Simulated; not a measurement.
## Run report: Si$_{2}$N$_{2}$O, single-point calculation

- system: Si$_{2}$N$_{2}$O (Cmc2₁, 10 atoms in the cell)
- method: DFT LDA, scalar-relativistic, plane waves, PAW, no spin polarisation

The structure derives from an entry of the Crystallography Open Database. It belongs to a series of runs on one base structure; here: functional: LDA. Figures and captions count atoms from 1; the log counts them from 0 in places.

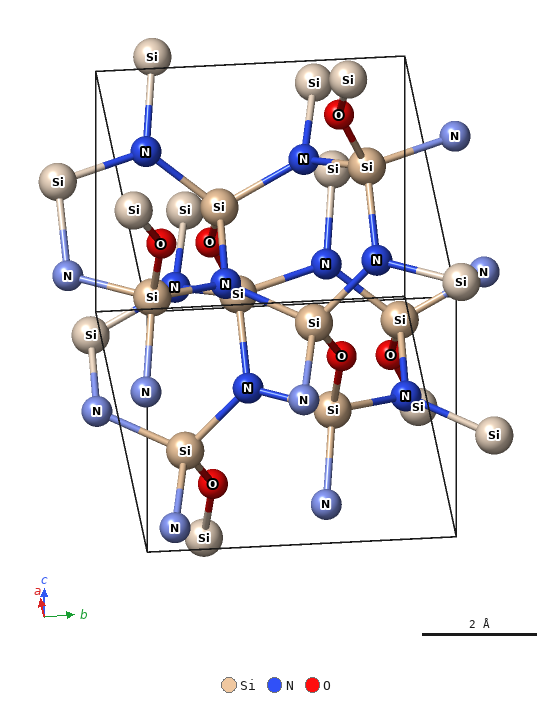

Fig. 1: The structure as given in the input (ball-and-stick view of the cell 2 times as large as that of the calculation, set on its symmetry axes, seen at an oblique angle; neighbours outside the cell are drawn fainter).

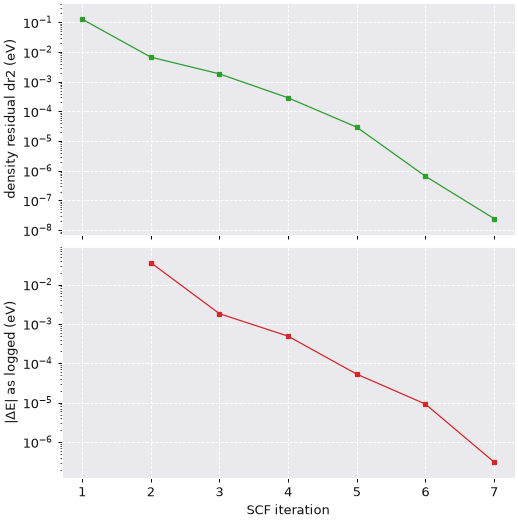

Fig. 2: Convergence of the self-consistent field: density residual dr2 and size of the energy change against the SCF iteration. The residual falls at every step.

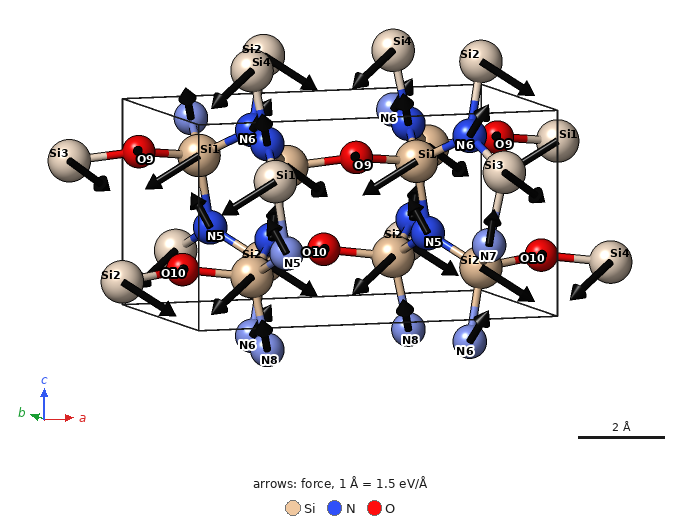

Fig. 3: Forces on the atoms as black arrows (ball-and-stick view of the cell 2 times as large as that of the calculation, set on its symmetry axes, seen slightly off an axis; neighbours outside the cell are drawn fainter; atoms are numbered from 1 in the order of the input). The largest act on all 4 Si atoms (2.26 eV/Å); all 4 N atoms (1.47 eV/Å). The geometry is not a stationary point of this energy.

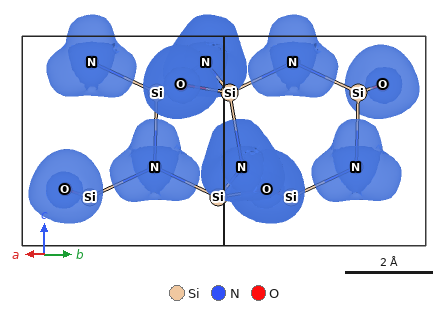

Fig. 4: Isosurface of the electron localisation function at 0.75 (blue), seen along [110]. Only the valence region is drawn (cores and ρ < 0.01 e/Å³ removed). Sticks mark near contacts. The outline is the cell set on symmetry axes. In a PAW calculation such maps are meaningful between the atoms, not at the nuclei.

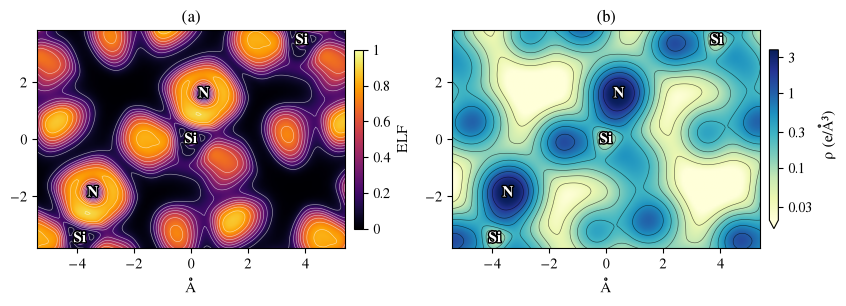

Fig. 5: (a) electron localisation function; (b) valence electron density on the (111) plane of the conventional cell. Si–N (1.67 Å): ρ at the midpoint is about 1.2 e/Å³; the ELF peaks at about 0.90 between the atoms, which marks a shared but strongly polarised pair. Away from the nuclei the density in this plane falls to 0.006 e/Å³ at its lowest.

These pictures come from the run below.

## Input file
```yaml
crystal:
  lattice:
    - [4.4345, -2.7465, 0.0]
    - [4.4345, 2.7465, 0.0]
    - [0.0, 0.0, 4.849]
  atoms:
    - { symbol: Si, position: [0.0278, 0.3338, 0.269] }
    - { symbol: Si, position: [0.9722, 0.6662, 0.769] }
    - { symbol: Si, position: [0.6662, 0.9722, 0.269] }
    - { symbol: Si, position: [0.3338, 0.0278, 0.769] }
    - { symbol: "N", position: [0.0913, 0.3441, 0.624] }
    - { symbol: "N", position: [0.9087, 0.6559, 0.124] }
    - { symbol: "N", position: [0.6559, 0.9087, 0.624] }
    - { symbol: "N", position: [0.3441, 0.0913, 0.124] }
    - { symbol: O, position: [0.7875, 0.2125, 0.23] }
    - { symbol: O, position: [0.2125, 0.7875, 0.73] }
basis:
  ecutwfc: 420
kpoints:
  mp_grid: { grid: [6, 6, 6] }
hamiltonian:
  xc: lda
scf:
  occupations: { method: gaussian, width: 0.02 }
output:
  forces: true
  stress: true
  eigenvalues: true
  write_density: true
  write_potential: true
  elf: true
  volumetric_format: npy
```

Run as:
```bash
dft run input.yaml --threads 2 --pin off --max-ram 5120MiB --backend cpu --events-out ev --progress --plain --runs-dir out
```

## What the program printed
```
Engine: dft, x86_64-unknown-linux-gnu
Pseudopotentials: kind: paw
Pseudopotential: Si, paw, valence charge 4, recommended cutoff 420 eV (normal), Si.paw
Pseudopotential: N, paw, valence charge 5, recommended cutoff 420 eV (normal), N.paw
Pseudopotential: O, paw, valence charge 6, recommended cutoff 420 eV (normal), O.paw
Functional definition: SPW92
  exchange = slater_x
  correlation = pw_c
Crystal: 10 atoms, lattice volume = 118.115 Å³
Basis set: ecut = 420 eV, 2291 PW (Γ)
Bands: 34, of which v1, the nominal top of the filled ones, is band 24 counted from 1 (23 counted from 0)
Symmetry: 4 space group operations
Space group: Cmc21 (ITA 36), of the structure as read, at distance tolerance 4.9e-5 Å
k-points: 52 of 216 (time reversal used)
Non-local potential: Si, projectors of the file, l = 0: 2, l = 1: 2, l = 2: 2
Non-local potential: N, projectors of the file, l = 0: 2, l = 1: 2, l = 2: 1
Non-local potential: O, projectors of the file, l = 0: 2, l = 1: 2, l = 2: 1
PAW form: soft (Blöchl's): semilocal exchange-correlation on the pseudo side does not see the compensation charge
PAW frozen core: Si, regenerated for the run's functional, and the local potential with it (the file was generated under x = pbe(κ = 0.804, μ = 0.2195149727645171), c = pbe(β = 0.06672455060314922))
PAW frozen core: N, regenerated for the run's functional, and the local potential with it (the file was generated under x = pbe(κ = 0.804, μ = 0.2195149727645171), c = pbe(β = 0.06672455060314922))
PAW frozen core: O, regenerated for the run's functional, and the local potential with it (the file was generated under x = pbe(κ = 0.804, μ = 0.2195149727645171), c = pbe(β = 0.06672455060314922))
PAW one-centre angular grid: Si, 110 points (default); XC on 64 Gauss nodes
PAW one-centre angular grid: N, 110 points (default); XC on 64 Gauss nodes
PAW one-centre angular grid: O, 110 points (default); XC on 64 Gauss nodes
Initial density: superposition of atomic densities (neutral atoms: chi_scale 0, normalization atom), corrected by the library's trained network
Initial wavefunctions: pseudopotential atomic-orbital guess
Functional: x = slater, c = lda
SCF iter   1: F=—  HF=-5053.024200 eV  |F-HF|=—  |Δ(HF+E_count)|=         —  Δρ=1.06e-2  dr2=1.28e-1  ethr=1.77e-3  ⟨swp⟩=7.2  Hψ=9692  notcnv=0  defer=7
preconditioner: auto → Resta (q_TF=auto, 2.348 Å⁻¹)  ε∞=3.6  [insulator: Δε(μ)=4.913 eV  Ē_g=14.756 eV  σ=0.020 eV  W_gap=1.00  n_scr=22 (ndim 8)  ℏωp=23.7 eV  f_vac=0.097  D(μ)=0.00/eV (n_scr^D=0)  ε∞_Penn≈3.6]
SCF iter   2: F=—  HF=-5052.988163 eV  |F-HF|=—  |Δ(HF+E_count)|=   3.60e-2  Δρ=3.44e-3  dr2=6.74e-3  ethr=2.67e-4  ⟨swp⟩=2.7  Hψ=3617  notcnv=0  defer=171
SCF iter   3: F=—  HF=-5052.986346 eV  |F-HF|=—  |Δ(HF+E_count)|=   1.82e-3  Δρ=1.58e-3  dr2=1.84e-3  ethr=1.40e-5  ⟨swp⟩=2.8  Hψ=2993  notcnv=0  defer=171
SCF iter   4: F=—  HF=-5052.985858 eV  |F-HF|=—  |Δ(HF+E_count)|=   4.88e-4  Δρ=4.89e-4  dr2=2.87e-4  ethr=3.83e-6  ⟨swp⟩=2.6  Hψ=2755  notcnv=0  defer=171
SCF iter   5: F=—  HF=-5052.985805 eV  |F-HF|=—  |Δ(HF+E_count)|=   5.30e-5  Δρ=1.19e-4  dr2=2.95e-5  ethr=5.98e-7  ⟨swp⟩=2.1  Hψ=2462  notcnv=0  defer=171
SCF iter   6: F=—  HF=-5052.985814 eV  |F-HF|=—  |Δ(HF+E_count)|=   9.21e-6  Δρ=2.59e-5  dr2=6.56e-7  ethr=6.14e-8  ⟨swp⟩=2.8  Hψ=3043  notcnv=0  defer=171
SCF iter   7: F=-5052.985815 eV  HF=-5052.985815 eV  |F-HF|=1.25e-8  |Δ(HF+E_count)|=   3.10e-7  Δρ=4.27e-6  dr2=2.46e-8  ethr=2.08e-10  ⟨swp⟩=15.5  Hψ=13731  notcnv=0
SCF 1 converged in 7 iterations: F = -5052.985815 eV  dr2 = 2.46e-8
  greatest PAW one-centre occupation: 0.855 electrons in one spin orbital (limit 2), on the O atom at site 9 (counted from 0), in its partial waves of l = 0
SCF converged after 7 iterations
Free energy (F): -5052.985815 eV
Harris-Foulkes:  -5052.985815 eV  (|F-HF|=1.25e-8)
Internal energy: -5052.985815 eV  (E = F + TS)
E sigma→0 (E₀):  -5052.985815 eV
Fermi energy:    7.654432 eV
--- Per-component energies (eV) ---
  E_band       = -92.453680
  E_kinetic    = 1075.839126
  E_local      = -2264.019923  (includes V_loc(G=0)·N_el)
  E_nonlocal   = 390.129217
  E_hartree    = 783.679602
  E_xc         = -609.830245
  E_vxc        = -689.420078  (∫ρ·V_xc dr)
  E_paw        = -2717.311787  (= ΣΔE_a)
  E_vpaw       = -172.345372  (= ΣTr[D̂ρ^β])
  E_aug_tail   = 0.005629  (compensation charges beyond the density's cutoff)
  E_ewald      = -1712.328775
  E_core_change = 0.851342  (= ΣΔE_core)
  E_smearing   = -0.000000  (= −TS)
  E_closure    = 0.000000  (closes the sum)
  Σ components = -5052.985815   (vs F -5052.985815, Δ=0.00e0)
--- Forces (eV/Å), atoms counted from 1 ---
  atom   1  Si    -1.76921042    -0.71516597     1.21383025
  atom   2  Si     1.76921042     0.71516597     1.21383025
  atom   3  Si     1.76921042    -0.71516597     1.21383025
  atom   4  Si    -1.76921042     0.71516597     1.21383025
  atom   5  N     -0.45730656    -0.74536431    -1.18412495
  atom   6  N      0.45730656     0.74536431    -1.18412495
  atom   7  N      0.45730656    -0.74536431    -1.18412495
  atom   8  N     -0.45730656     0.74536431    -1.18412495
  atom   9  O      0.00000000    -0.27461243    -0.05941563
  atom  10  O      0.00000000     0.27461243    -0.05941563
  max |Σ_I F_I| component: 1.01e-5 eV/Å
--- Stress (GPa, compression-positive) ---
       -4.604222       0.000000       0.000000
        0.000000       3.720082       0.000000
        0.000000       0.000000      -3.251367
  P = ⅓ Tr σ = -1.3785 GPa (-13.785 kbar)
--- Band table (eV; the first three rows and the last of 52) ---
  k-point 0: bands = ["-13.7165", "-13.0719", "-10.9332", "-9.2150", "-9.1840", "-9.0519", "-3.9765", "-3.5663", "-3.2146", "-1.2183", "-0.4740", "-0.4255", "0.0291", "0.6033", "1.0989", "1.9662", "2.4821", "2.9407", "3.1343", "3.3541", "3.5973", "4.0040", "4.2477", "5.1466", "10.1623", "11.4632", "11.5961", "12.5158", "12.9071", "13.4269", "13.7920", "13.8086", "13.8168", "14.4757"]
  k-point 1: bands = ["-13.6653", "-13.1058", "-10.8645", "-9.2823", "-9.1830", "-9.1558", "-4.1177", "-3.8162", "-2.7771", "-1.2367", "-0.4725", "-0.4117", "0.3710", "0.9310", "0.9372", "1.8213", "2.4800", "2.9859", "3.1657", "3.2060", "3.3343", "3.9492", "4.3719", "5.1328", "10.5180", "11.5133", "11.9413", "12.3193", "12.6316", "12.7147", "12.8084", "13.9435", "13.9509", "14.8151"]
  k-point 2: bands = ["-13.5301", "-13.2055", "-10.6512", "-9.7836", "-9.1146", "-9.0985", "-4.3764", "-4.2428", "-1.6881", "-1.1532", "-0.6663", "-0.2552", "0.5917", "1.0719", "1.2053", "1.4709", "2.4034", "2.5420", "3.1086", "3.2995", "3.3223", "3.8273", "4.6647", "5.0995", "11.2811", "11.3662", "11.3786", "11.5470", "12.1006", "12.2731", "13.0252", "14.0608", "14.1020", "15.0094"]
  k-point 51: bands = ["-13.1746", "-13.1746", "-10.7708", "-10.7708", "-9.0679", "-9.0679", "-3.2276", "-3.2276", "-2.0900", "-2.0900", "0.3322", "0.3322", "0.5037", "0.5037", "1.2070", "1.2070", "2.2471", "2.2471", "2.8769", "2.8769", "3.7076", "3.7076", "4.3952", "4.3952", "11.0549", "11.0549", "11.9662", "11.9662", "12.9303", "12.9303", "13.1070", "13.1070", "15.2190", "15.2190"]
```

## Key numbers

- outcome: converged
- space group (tolerance 0.01 Å): Cmc2₁ (36)
- electrons treated: 48
- free energy: −5052.9858 eV
- Fermi energy: 7.654 eV
- gap on the k-point mesh: 5.02 eV
- pressure: −1.38 GPa
- largest force (length of the vector): 2.262 eV/Å
- hardware: 2 threads of AMD EPYC (Zen 3), 189 GiB of memory available, shared host
- wall time: 32 s (CPU time 54 s)
- peak memory: 0.45 GiB
